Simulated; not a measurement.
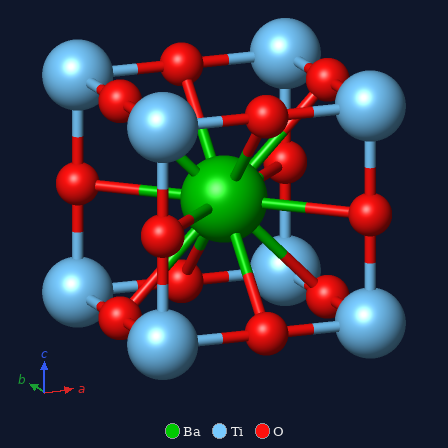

System: BaTiO₃, space group Pm-3m (No. 221). The picture shows the conventional cell.

The given structure:
```yaml
crystal:
  lattice:
    - [4.00730, 0.00000, 0.00000]
    - [0.00000, 4.00730, 0.00000]
    - [0.00000, 0.00000, 4.00730]
  atoms:
    - { symbol: Ba, position: [0.50000, 0.50000, 0.50000] }
    - { symbol: Ti, position: [0.00000, 0.00000, 0.00000] }
    - { symbol: O, position: [0.50000, 0.00000, 0.00000] }
    - { symbol: O, position: [0.00000, 0.50000, 0.00000] }
    - { symbol: O, position: [0.00000, 0.00000, 0.50000] }
```

Input of one of the runs behind the figure:
```
crystal:
  lattice:
    - [4.033839184, 0.0, 0.0]
    - [0.0, 4.033839184, 0.0]
    - [0.0, 0.0, 4.033839184]
  atoms:
    - { symbol: Ba, position: [0.5, 0.5, 0.5] }
    - { symbol: Ti, position: [0.0, 0.0, 0.0] }
    - { symbol: O, position: [0.5, 0.0, 0.0] }
    - { symbol: O, position: [0.0, 0.5, 0.0] }
    - { symbol: O, position: [0.0, 0.0, 0.5] }
kpoints:
  mp_grid: { grid: [8, 8, 8] }
scf:
  occupations: { method: fermi_dirac, width: 0.05 }
hamiltonian:
  xc: pbe
  pseudopotentials: { kind: paw }
output:
  forces: true
  stress: true
  eigenvalues: true
  efg: { contact_densities: true }
  write_density: true
  write_potential: true
  elf: true
  volumetric_format: npy
```

Run as:
```bash
dft run input.yaml --threads 2 --pin off --max-ram 6144MiB --backend cpu --events-out ev --progress --plain --runs-dir out
```

How it was computed, with an electronic-structure code: periodic Kohn-Sham DFT of a crystal at fixed atoms, scaled to the stated factor times the given cell; pressure positive in compression. Level: PBE.

| setting | value |
| --- | --- |
| method | frozen-core PAW |
| relativity | scalar |
| k mesh | 8×8×8 |
| occupations | Fermi–Dirac |
| smearing width | 0.05 eV |
| wave cutoff | 420 eV |
| PAW set | soft_2 |

V(given) is 12.87 Å³/atom.

Predict the pressure and largest field gradient Vzz against V/V(given). The V/V(given) takes the values 0.96, 0.99, 1.02, 1.06.

The pressure falls from 9.1 GPa at V/V(given) 0.96 to −7.2 GPa at 1.06, and changes sign near 1.01. The largest field gradient Vzz rises from 2.243 1e21 V/m² at V/V(given) 0.96 to 3.095 1e21 V/m² at 1.06.

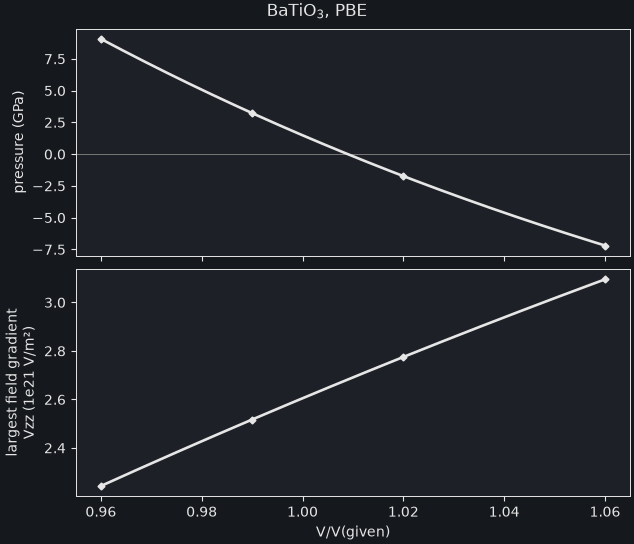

Keep in mind: field gradient without spin-orbit coupling on heavy atoms; no spin-orbit coupling on heavy atoms.

Timing: 4 timed runs behind this (inputs of 5 atoms) needed 2 to 2.4 s of wall time each, on 2 threads of Intel Xeon 6975P-C (Granite Rapids). The hosts were shared, so the times are rough. The program was a development build.
